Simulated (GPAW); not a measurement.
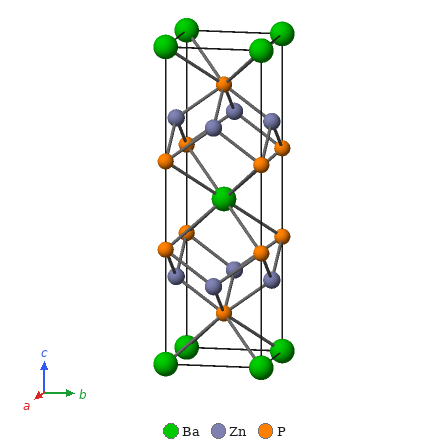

System: BaZn₂P₂, space group I4/mmm (No. 139). The picture shows the conventional cell.

Starting cell:
```cif
data_structure
_symmetry_space_group_name_H-M 'P 1'
_symmetry_Int_Tables_number 1
_cell_length_a 7.1987
_cell_length_b 7.1987
_cell_length_c 7.1987
_cell_angle_alpha 147.581
_cell_angle_beta 147.581
_cell_angle_gamma 46.504
_cell_volume 106.83
loop_
_atom_site_label
_atom_site_type_symbol
_atom_site_fract_x
_atom_site_fract_y
_atom_site_fract_z
_atom_site_occupancy
Ba1 Ba 0.00000 0.00000 0.00000 1
Zn1 Zn 0.25000 0.75000 0.50000 1
Zn2 Zn 0.75000 0.25000 0.50000 1
P1 P 0.63930 0.63930 0.00000 1
P2 P 0.36070 0.36070 0.00000 1
```

Method: PAW DFT in plane waves, on a grid or in atomic orbitals, no spin polarisation; energies at scaled volumes of the given cell, shape and fractions fixed, counted from the fit's minimum, third-order Birch-Murnaghan fit (GPAW 26.7.0). Level: PBE.

```json
{"setting": "k mesh", "value": "9×9×9"}
{"setting": "occupations", "value": "Fermi–Dirac"}
{"setting": "smearing width", "value": "0.05 eV"}
{"setting": "potentials", "value": "GPAW PAW data sets (gpaw data 1.2.1)"}
{"setting": "wave cutoff", "value": "600 eV"}
{"setting": "program settings", "value": "basis pw"}
```

What does the calculation give for the energy and pressure against volume? The volume takes the values 20.08, 20.51, 20.94, 21.37, 21.79, 22.22, 22.65 Å³/atom.

A third-order Birch–Murnaghan fit gives V0 = 21.61 Å³/atom, B0 = 63.5 GPa and B′ = 4.4. The energy is 24.27 meV/atom at volume 20.08 Å³/atom and 9.13 meV/atom at 22.65 Å³/atom; the lowest computed point is at volume 21.79 Å³/atom (0.31 meV/atom). The pressure falls from 5.43 GPa at volume 20.08 Å³/atom to −2.72 GPa at 22.65 Å³/atom, and changes sign near 21.61 Å³/atom.

```
volume (Å³/atom)  energy (meV/atom)  pressure (GPa)
           20.08              24.27            5.43
           20.51              12.10            3.68
           20.94               4.34            2.12
           21.37               0.54            0.71
           21.79               0.31           -0.56
           22.22               3.28           -1.69
           22.65               9.13           -2.72
```

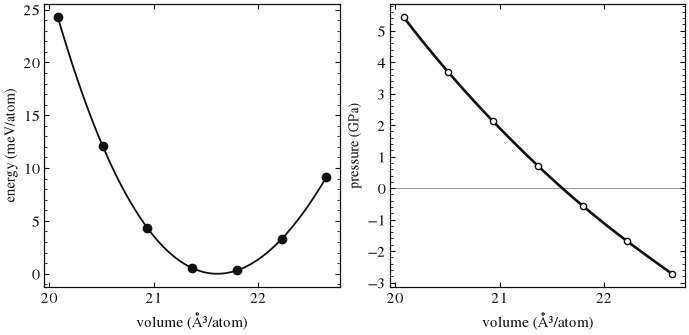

Note: shape and atomic fractions are frozen while scaling, which makes layered, chain and framework solids too stiff.

Timing: the PBE equation of state behind this (5 atoms in its input) took 59 min (wall time) on one thread of Arm Neoverse V1. The host was shared with other jobs.
